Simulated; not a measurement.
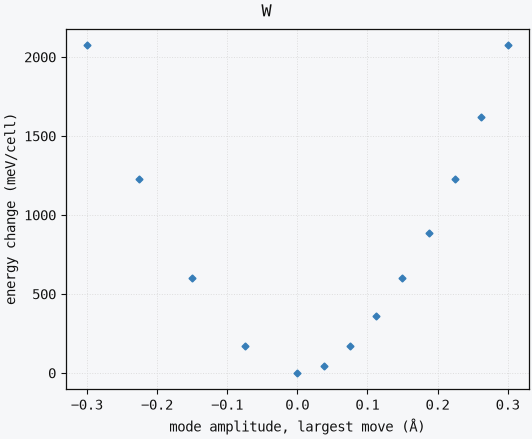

The picture above shows the energy change against mode amplitude for W, space group Fm-3m (No. 225).

Structure:
```yaml
crystal:
  lattice:
    - [0.00000, -2.00858, -2.00858]
    - [0.00000, 2.00858, -2.00858]
    - [4.01715, 0.00000, 0.00000]
  atoms:
    - { symbol: W, position: [0.50000, 0.50000, 0.50000] }
    - { symbol: W, position: [0.00000, 0.00000, 0.00000] }
```

Displacement pattern for amplitude 1 (x, y, z for each atom, in the order of the cell):
```json
{"atom": "W1", "x": "1.00", "y": "0.00", "z": "0.00"}
{"atom": "W2", "x": "-1.00", "y": "0.00", "z": "0.00"}
```

Method: a normal mode of the cell frozen into a crystal at growing amplitude, by plane-wave density functional theory with PAW datasets, free energies less that of the undisturbed cell; scalar-relativistic. Level: r2SCAN, no spin polarisation.

- wave cutoff: 500 eV
- k mesh: 22×22×16
- occupations: Gaussian
- smearing width: 0.15 eV
- k shift: (0, 0, 0) (mesh steps)
- start: relaxed

The points at mode amplitude −0.225, −0.075, 0.15 and 0.3 follow from computed ones by symmetry.

Does the undistorted structure sit at the bottom of the curve?

Yes: the energy rises on both sides of the starting structure, which is therefore a minimum along this path.

What does the calculation give for the phonon wavenumber?

218 cm⁻¹.

Timing: 9 of the runs behind this (r2SCAN single point; inputs of 2 atoms) took 9.6 to 16 s of wall time each (median 12 s), on 2 threads of virtual AMD Turin (Zen 5). Launch command: `dft run input.yaml --threads 2 --pin off --max-ram 5120MiB --backend cpu --events-out ev --progress --plain --runs-dir out`. The hosts were shared, and the program was a development build.
